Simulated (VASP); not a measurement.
Crystal: HfTe2, a cell listed in the Materials Project, as set up for an electronic-structure calculation.

```cif
data_structure
_symmetry_space_group_name_H-M 'P 1'
_symmetry_Int_Tables_number 1
_cell_length_a 3.9924
_cell_length_b 3.9924
_cell_length_c 7.0324
_cell_angle_alpha 90.000
_cell_angle_beta 90.000
_cell_angle_gamma 120.000
_cell_volume 97.07
loop_
_atom_site_label
_atom_site_type_symbol
_atom_site_fract_x
_atom_site_fract_y
_atom_site_fract_z
_atom_site_occupancy
Hf1 Hf 0.00000 0.00000 0.00000 1
Te1 Te 0.66667 0.33333 0.75270 1
Te2 Te 0.33333 0.66667 0.24730 1
```

Q: What does its first Brillouin zone look like, and which path through it is standard?

A: It has a primitive hexagonal lattice (hP; extended symbol hP2). The zone is a hexagonal prism in its combinatorial type: 8 faces (6 with 4 edges, 2 with 6 edges), 18 edges, 12 vertices. Path: Γ–M–K–Γ–A–L–H–A | L–M | H–K.

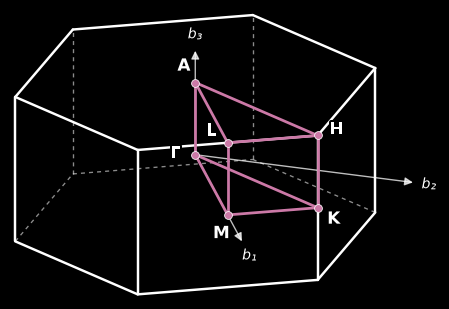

Labels and path follow the convention of Hinuma et al. (2017), as computed by seekpath; the arrows show the directions of the reciprocal primitive vectors b₁, b₂, b₃, in which coordinates are given; lengths include the factor 2π.

```tsv
point	k₁	k₂	k₃	length of k (1/Å)
Γ	0	0	0	0.000
A	0	0	1/2	0.447
K	1/3	1/3	0	1.049
H	1/3	1/3	1/2	1.140
M	1/2	0	0	0.909
L	1/2	0	1/2	1.013
```

Run time: the PBEsol single point behind this (3 atoms in its input) took 42 s (wall time) on one MPI rank of Intel Xeon Platinum 8559C (Emerald Rapids). The command was `mpirun -np 1 vasp_std > vasp.out`. The host was shared, so the time is rough.
